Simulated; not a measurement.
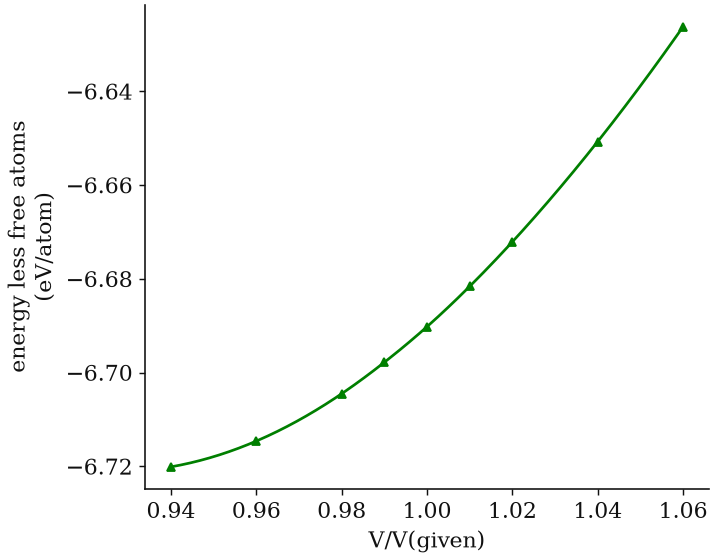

The picture above shows the energy less free atoms against V/V(given) for ScAs, space group Fm-3m (No. 225).

Starting cell:
```xyz
2
Lattice="0.0000 2.7435 2.7435 2.7435 0.0000 2.7435 2.7435 2.7435 0.0000" Properties=species:S:1:pos:R:3 pbc="T T T"
Sc    0.0000    0.0000    0.0000
As    2.7435    2.7435    2.7435
```

Calculation: periodic Kohn-Sham DFT of a crystal at fixed atoms, scaled to the stated factor times the given cell; pressure positive in compression, energy less spherical unpolarised free atoms. Level: LDA.

| setting | value |
| --- | --- |
| method | all-electron LAPW |
| relativity | scalar |
| k mesh | 10×10×10 |
| occupations | Fermi–Dirac |
| smearing width | 0.03 eV |
| basis error target | 0.5 (meV/atom) |
| nucleus | Gaussian |

V(given) is 20.65 Å³/atom.

From this curve and the settings, what does the calculation give for the pressure at the same points?

The pressure falls from −1.171 GPa at V/V(given) 0.94 to −10.023 GPa at 1.06.

| V/V(given) | pressure (GPa) |
| --- | --- |
| 0.94 | −1.171 |
| 0.96 | −3.070 |
| 0.98 | −4.774 |
| 0.99 | −5.560 |
| 1.00 | −6.305 |
| 1.01 | −7.011 |
| 1.02 | −7.680 |
| 1.04 | −8.915 |
| 1.06 | −10.023 |

Keep in mind: the volumes run don't bracket the minimum of the energy, so any equilibrium value is extrapolated.

Timing: 9 timed runs behind this (inputs of 2 atoms) needed 11 to 23 s of wall time each (median 12 s), on one thread of Arm Neoverse V2. Launch command: `dft run input.yaml --threads 1 --pin off --max-ram 3072MiB --backend cpu --events-out ev --progress --plain --runs-dir out`. The hosts were shared, and the program was a development build.
